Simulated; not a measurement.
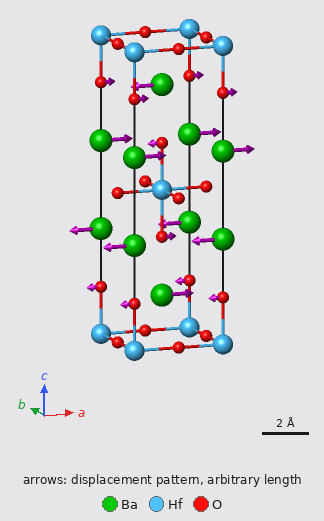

The lowest optical mode of solid Ba₂HfO₄, space group I4/mmm (No. 139), at the zone centre. Displacements are drawn as purple arrows; their common scale and sign are arbitrary. The picture is a ball-and-stick view of the conventional cell (2 times the calculation's cell), seen slightly off an axis. Lengths and directions refer to the drawn axes. Only the shorter bonds are drawn.

The calculation used an electronic-structure code, DFT PBEsol, scalar-relativistic, plane waves, PAW.

Input
```yaml
crystal:
  lattice:
    - [-2.0737995748, 2.0737995748, 6.6655201051]
    - [2.0737995748, -2.0737995748, 6.6655201051]
    - [2.0737995748, 2.0737995748, -6.6655201051]
  atoms:
    - { symbol: Ba, position: [0.3526463845, 0.3526463845, 0.0] }
    - { symbol: Ba, position: [0.6473536155, 0.6473536155, 0.0] }
    - { symbol: Hf, position: [0.0, 0.0, 0.0] }
    - { symbol: O, position: [0.5, 0.0, 0.5] }
    - { symbol: O, position: [0.0, 0.5, 0.5] }
    - { symbol: O, position: [0.1573764555, 0.1573764555, 0.0] }
    - { symbol: O, position: [0.8426235445, 0.8426235445, 0.0] }
basis:
  ecutwfc: 420
kpoints:
  mp_grid: { grid: [8, 8, 8] }
hamiltonian:
  xc: pbesol
scf:
  occupations: { method: gaussian, width: 0.05 }
output:
  eigenvalues: true
phonons:
  method: fd
  supercell: [1, 1, 1]
  amplitude: 0.02
  eigenvectors: true
  dielectric: false
```

Command:
```bash
dft run input.yaml --threads 2 --pin off --max-ram 5120MiB --backend cpu --events-out ev --progress --plain --runs-dir out
```

Frequencies are those without the non-analytic (LO–TO) term.

### Is this crystal at a minimum with respect to the drawn distortion?

Yes: this softest mode has a real frequency, and so have all others here. That speaks for this wave vector alone: the rest of the zone isn't judged here. This is the E_g mode (doubly degenerate; one member of the set is drawn) at 2.46 THz, the lowest optical level, Raman-active by symmetry. The Hf and O (4c) atoms stay at rest; atoms of one kind move against one another, with no net shift of any sublattice; the kinetic energy is shared as Ba 98 %, O 2 %.

The PBEsol phonon run behind this took 2.1 min (wall time) on 2 threads of Intel Xeon 6975P-C (Granite Rapids), with a peak memory of 0.98 GiB. The host was shared with other jobs. The program was a development build.
